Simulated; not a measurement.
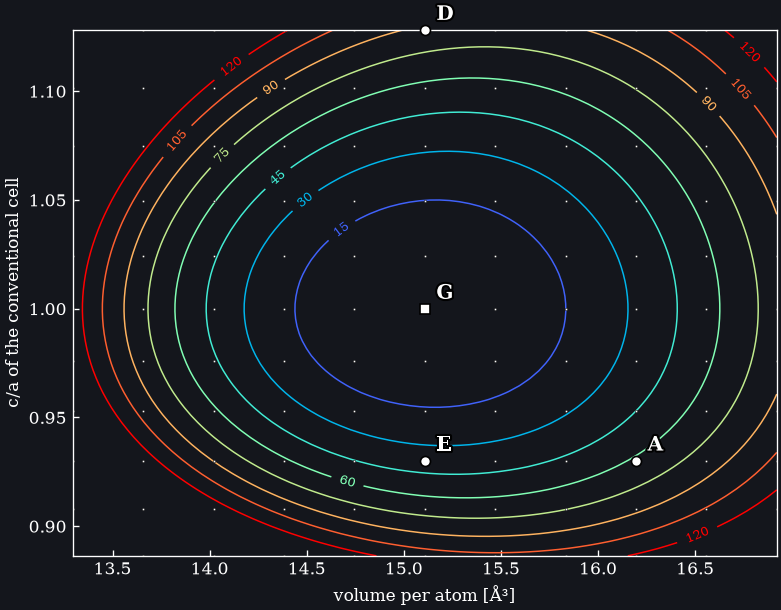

BaZrO₃ (Pm-3m, No. 221; 5 atoms in the cell). 
- The energy is mapped over volume and the cell's shape.
- Coordinates scanned: (1) volume per atom; (2) c/a of the conventional cell.
- Nothing is relaxed (symmetry fixes all fractional coordinates).
- The scan uses an 11 × 11 grid.
- Points are written as (first, second).
- All energies are given in meV/atom relative to the lowest grid point.
- These are results of an electronic-structure code, DFT PBE, scalar-relativistic, plane waves, PAW, not measurements. Settings: cutoff 520 eV, k-mesh 6×6×6, gaussian smearing 0.05 eV, no spin polarisation.

The picture shows contour lines labelled in meV/atom (none above 120), dots at the grid points, lettered points. Between grid points the surface is interpolated.

What kind of point is each of A, E, G: minimum, saddle, maximum or slope?

Answer. A: on a slope; E: on a slope; G: minimum. (In these two coordinates alone; a stationary point may lie a little off the grid point.)

Rank the lettered points by energy, lowest first.

Answer. G (0 meV/atom), E (38 meV/atom), A (62 meV/atom), D (87 meV/atom).

Run time: the run behind this (5 atoms in its input) took 5.1 min (wall time) on one thread of AMD EPYC 9R45 (Zen 5). The command was `dft run input.yaml --threads 1 --pin off --max-ram 2048MiB --backend cpu --events-out ev --progress --plain --runs-dir out`. The host was shared, so the time is rough. The program was a development build.
